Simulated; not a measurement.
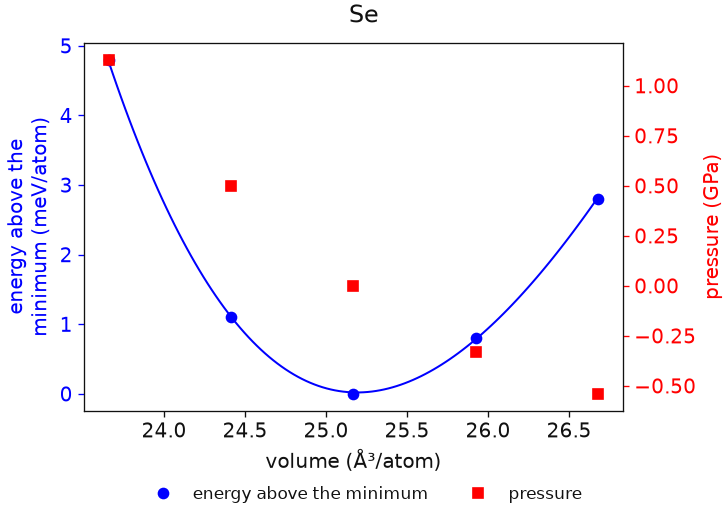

Plotted: energy above the minimum and pressure against volume for Se, space group R-3 (No. 148).

Structure:
```xyz
6
Lattice="5.3515 3.0897 1.5222 -5.3515 3.0897 1.5222 0.0000 -6.1793 1.5222" Properties=species:S:1:pos:R:3 pbc="T T T"
Se    0.7243   -4.1663    2.0988
Se    3.2460    2.7104    2.0988
Se   -3.9703    1.4559    2.0988
Se   -0.7243    4.1663    2.4679
Se   -3.2460   -2.7104    2.4679
Se    3.9703   -1.4559    2.4679
```

Calculation: third-order Birch-Murnaghan fit to density functional energies at scaled volumes of the given relaxed cell, shape and atoms relaxed at each volume (as far as symmetry leaves them free); energies count from the fitted minimum; plane waves with PAW datasets, Γ-centred k mesh. Level: PBEsol, no spin polarisation.

wave cutoff 420 eV; k mesh 6×6×6; occupations Gaussian; smearing width 0.02 eV.

### How stiff is the solid, and where is its volume at rest?

A third-order Birch–Murnaghan fit gives V0 = 25.19 Å³/atom, B0 = 12.9 GPa.

### Read off the course of the pressure.

It falls from 1.13 GPa at volume 23.659 Å³/atom to −0.54 GPa at 26.679 Å³/atom, and changes sign near 25.17 Å³/atom.

Note: pressure derivative unusual.

The computed values:

| volume (Å³/atom) | energy above the minimum (meV/atom) | pressure (GPa) |
| --- | --- | --- |
| 23.659 | 4.8 | 1.13 |
| 24.414 | 1.1 | 0.50 |
| 25.169 | 0.0 | 0.00 |
| 25.924 | 0.8 | −0.33 |
| 26.679 | 2.8 | −0.54 |

Wall-clock times with 6 atoms in the input, where recorded: PBEsol cell relaxation, 18 s on 2 threads; PBEsol fixed-volume relaxation (4 runs), 98 s to 1.8 min each on one thread. They ran on Arm Neoverse V2. Launch command of the longest: `dft run input.yaml --threads 1 --pin off --max-ram 2560MiB --backend cpu --events-out ev --progress --plain --runs-dir out`. Each time covers all that its run computed. The hosts were shared with other jobs. The program was a development build.
